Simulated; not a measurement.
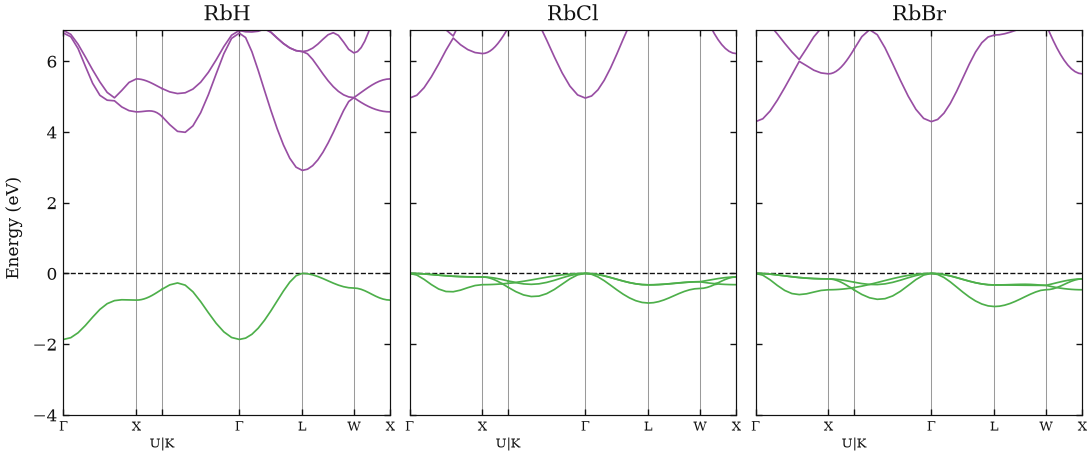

Band structures of three compounds with space group Fm-3m and 2 atoms in the cell that differ in one element, each in its own cell. Zero is the valence-band top, or the Fermi level for a metal. Level of theory: DFT, PBE, plane waves, PAW, no spin polarisation.

> How do the gaps compare?

Gaps along the path: RbH 2.91 eV (direct), at 27.1 Å³ per atom; RbCl 4.96 eV (direct), at 36.1 Å³ per atom; RbBr 4.29 eV (direct), at 41.5 Å³ per atom.

Cost: 3 timed runs behind this (PBE band structure; inputs of 2 atoms) took 0.94 to 1.4 s of wall time each, on 2 threads of AMD EPYC 7R13 (Zen 3). The hosts were shared, and the program was a development build.
